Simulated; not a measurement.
NiH

Input file:

```
crystal:
  lattice:
    - [0.0, 1.9003216176, 1.9003216176]
    - [1.9003216176, 0.0, 1.9003216176]
    - [1.9003216176, 1.9003216176, 0.0]
  atoms:
    - { symbol: Ni, position: [0.0, 0.0, 0.0], spin: 1.0 }
    - { symbol: H, position: [0.5, 0.5, 0.5] }
hamiltonian:
  xc: lda
  pseudopotentials: { kind: paw, level: accurate }
  hubbard:
    sites: [{ species: Ni, l: d, u_eff: 3.5 }]
    projectors: all-electron-atomic
    double_counting: amf
magnetization:
  spin_polarized: true
kpoints:
  mp_grid: { grid: [12, 12, 12] }
scf:
  occupations: { method: gaussian, width: 0.02 }
output:
  forces: true
  stress: true
  eigenvalues: true
  write_density: true
  write_potential: true
  elf: true
  volumetric_format: npy
```

Launched as:

```sh
dft run input.yaml --threads 1 --pin off --max-ram 2560MiB --backend cpu --events-out ev --progress --plain --runs-dir out
```

Below, planes, directions and counts refer to the conventional cell (a = 3.80 Å, b = 3.80 Å, c = 3.80 Å, α = 90.00°, β = 90.00°, γ = 90.00°).

Space group Fm-3m; a structure from a database of computed crystals, not necessarily the ambient phase; computed pressure about −24 GPa in this cell; the program warned that a starting moment wasn't kept; spin-polarised, but the moments vanished.

All numbers below come from an electronic-structure code Kohn-Sham DFT of a periodic cell, LDA, DFT+U, built-in PAW accurate.

In a PAW calculation such maps are meaningful between the atoms, not at the nuclei.

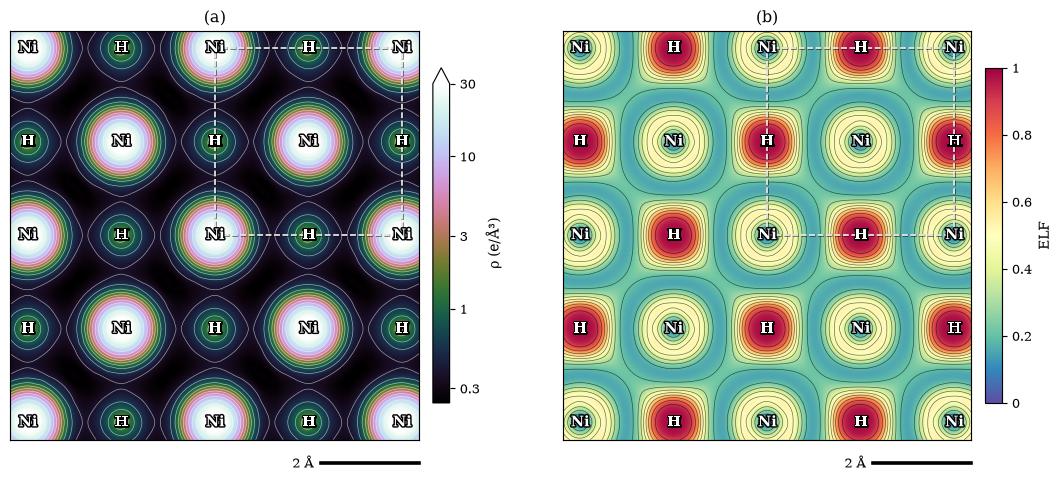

Figure 1. (a) valence electron density; (b) ELF on the (001) plane of the conventional cell.

Question: Read the bonding off the picture.

Answer:
- The section cuts through Ni and H sites.
- Ni–H (1.90 Å): the density is about 0.5 e/Å³ at the midpoint; the ELF climbs to about 1 towards the hydrogen.
- Between the atoms the lowest density in this plane is 0.24 e/Å³.
- The features right at Ni lie inside the PAW spheres, where the map follows smoothed inner orbitals and isn't to be read closely.

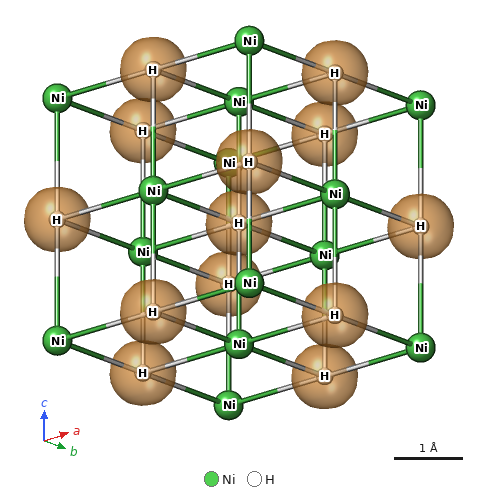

Figure 2. Isosurface of the ELF at 0.75 (orange), seen at an oblique angle. Core shells and regions of very low density are left out. Sticks mark near contacts.

Question: Describe the localisation domains.

Answer: The ELF exceeds this value in four regions around hydrogen nuclei, counted in one cell of 8 atoms. Regions shared between cells count once.

The LDA+U single point behind this (2 atoms in its input) took 2.3 min on one thread of Arm Neoverse V1, with a peak memory of 0.89 GiB. The host was shared, so the time is rough. The program was a development build.
